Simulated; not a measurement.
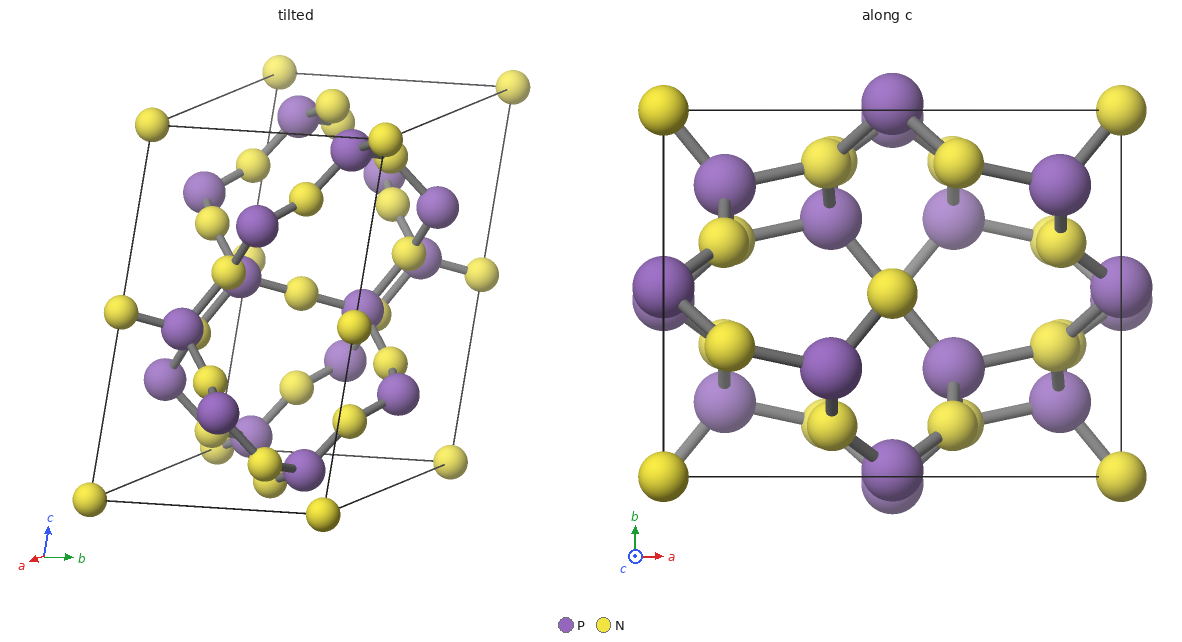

Crystal structure, ball-and-stick style, seen slightly off an axis and along the c axis. Lines trace the edges of the conventional unit cell.

P3N5, space group C2/c (No. 15), a = 8.132 Å, b = 5.863 Å, c = 9.183 Å, α = 90.00°, β = 115.73°, γ = 90.00°. The model was built from a structure listed in the Materials Project. Earlier steps of the study may have refined or changed the cell and positions. The program was used for an electronic-structure calculation on it.

This one geometry was computed with an electronic-structure code (DFT, plane waves, PAW) at four levels of theory: PBE, HSE06, PBE0 and r2SCAN. It was relaxed beforehand with r2SCAN.

Which level gives the highest pressure at this volume, and what does that say about its equilibrium volume?

Answer. Highest: PBE (5.6 GPa), which points to the largest equilibrium volume. Lowest, with the smallest volume: HSE06 (-0.9 GPa) and PBE0 (-1.1 GPa). Levels within 0.5 GPa of each other can't be told apart.

How does the band gap change with the level of theory?

Answer. PBE: a gap of 3.67 eV, indirect; r2SCAN: a gap of 4.15 eV, indirect; HSE06: a gap of 5.06 eV, indirect; PBE0: a gap of 5.81 eV, indirect.

Collect the results in a table.

Answer.
| level | cutoff (eV) | k-mesh of the run's cell | gap (eV) | pressure (GPa) |
| --- | --- | --- | --- | --- |
| PBE | 420 | 6×6×4 | 3.67 | 5.6 |
| HSE06 | 420 | 4×4×2 | 5.06 | -0.9 |
| PBE0 | 420 | 4×4×2 | 5.81 | -1.1 |
| r2SCAN | 500 | 6×6×4 | 4.15 | 0.0 |

Gaps are taken on the k-mesh or band path of each run.

Wall time of the runs with 16 atoms in the input: r2SCAN single point, 36 s; PBE band structure, 37 s; PBE0 single point, 2.1 min; HSE06 single point, 2.4 min. They ran on one NVIDIA H100 GPU, with 2 threads of AMD EPYC 7R13 (Zen 3). The times give a sense of scale, and aren't a controlled comparison. The hosts were shared with other jobs. The program was a development build.
